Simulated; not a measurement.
System: NiAs-type SrO, space group P6_3/mmc, 4 atoms in the cell.

Space group P6_3/mmc (No. 194). a = 3.553 Å, b = 3.553 Å, c = 6.217 Å, α = 90.00°, β = 90.00°, γ = 120.00°
```tsv
atom	site	symmetry	x	y	z
Sr	2c	-6m2	0.6667	0.3333	0.7500
O	2a	-3m.	0.0000	0.0000	0.5000
```

PBEsol, all-electron LAPW, no spin polarisation, no spin-orbit coupling, 9×9×5 k mesh.

What will the band structure look like? The path is Γ–M–K–Γ–A–L–H–A.

A semiconductor. The gap along this path is 2.94 eV and direct: both edges lie at Γ. At M the lowest conduction band lies only 0.06 eV higher. The top valence level at Γ is a single band, not degenerate (spin aside). The top valence band spans 1.0 eV and the lowest conduction band 2.0 eV. The direct gaps are 5.17 eV at K, 5.50 eV at A and 2.94 eV at Γ.

LDA, GGA and most meta-GGA functionals understate gaps. The usual form of SrO is rocksalt.

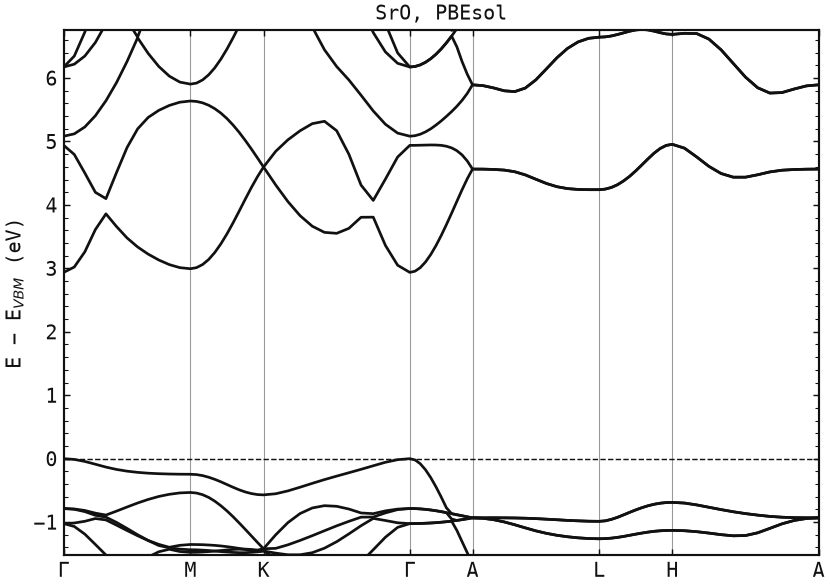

Band structure. Energies are counted from the top of the valence band. The path runs straight from each named point to the next.

Time and hardware: the PBEsol band structure behind this (4 atoms in its input) took 13 s of wall time on 2 threads of Intel Xeon Platinum 8488C (Sapphire Rapids), with a peak memory of 0.4 GiB. The host was shared with other jobs. The program was a development build.
